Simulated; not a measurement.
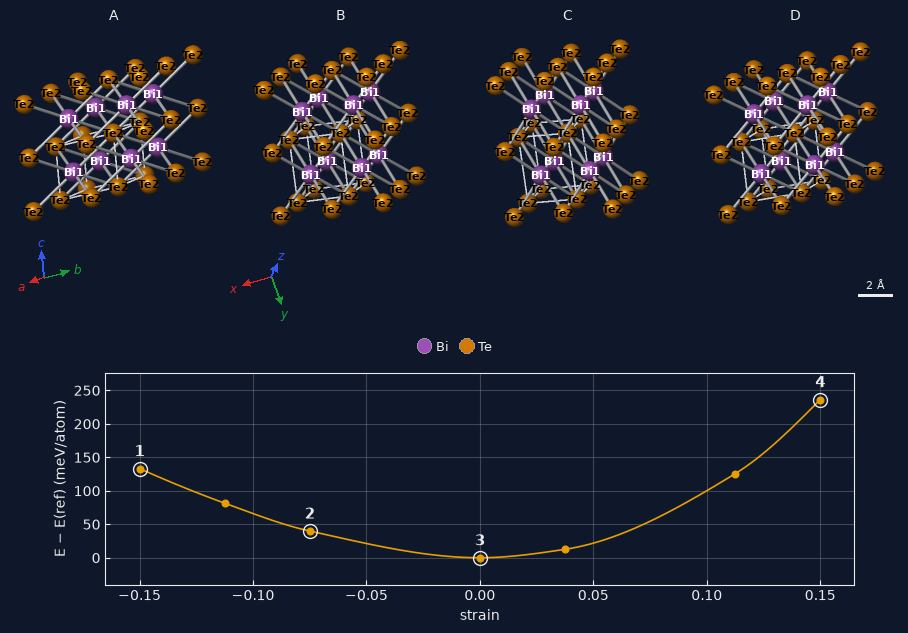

A scan of crystalline BiTe (R-3m): the cell is strained along x and oppositely along y, with the atoms kept at their fractional coordinates. x, y and z are the Cartesian axes of the input. The frames are shuffled; the numbered points of the plot belong to them. Style: ball-and-stick. Shown: the cell of the calculation, repeated 2 × 2 × 2 with one cell outlined, slightly off an axis.

Theory: DFT PBEsol, scalar-relativistic, plane waves, PAW. Settings: plane-wave cutoff 420 eV; k-point mesh 18 × 18 × 18; occupations gaussian; smearing width 0.15 eV; no spin polarisation. Energies (free energies at the smearing named) are counted from the relaxed crystal.

### Match the frames to the points.

Point 1 is frame C (the strain −0.15, 133.2 meV/atom); 2 is frame B (the strain −0.075, 39.9 meV/atom); 3 is frame D (the strain 0.00, 0.0 meV/atom); 4 is frame A (the strain 0.15, 236.2 meV/atom). Of the computed points the lowest is at the strain 0.00, 0.0 meV/atom. The end points stand at 133.2 meV/atom (−0.15) and 236.2 meV/atom (0.15). The distortion takes the space group from R-3m to C2/m. At the strain −0.15 the cell of the drawing goes a 4.229 → 4.112 Å, b 4.229 → 4.112 Å, c 4.229 → 4.512 Å, α 69.1° → 73.9°, β 69.1° → 73.9°, γ 69.1° → 59.5°.

Timing: 7 of the runs behind this (PBEsol single point; inputs of 2 atoms) took 25 to 49 s of wall time each (median 45 s), on one thread of Intel Xeon 6975P-C (Granite Rapids). Launch command: `dft run input.yaml --threads 1 --pin off --max-ram 2560MiB --backend cpu --events-out ev --progress --plain --runs-dir out`. The hosts were shared, so the times are rough. The program was a development build.
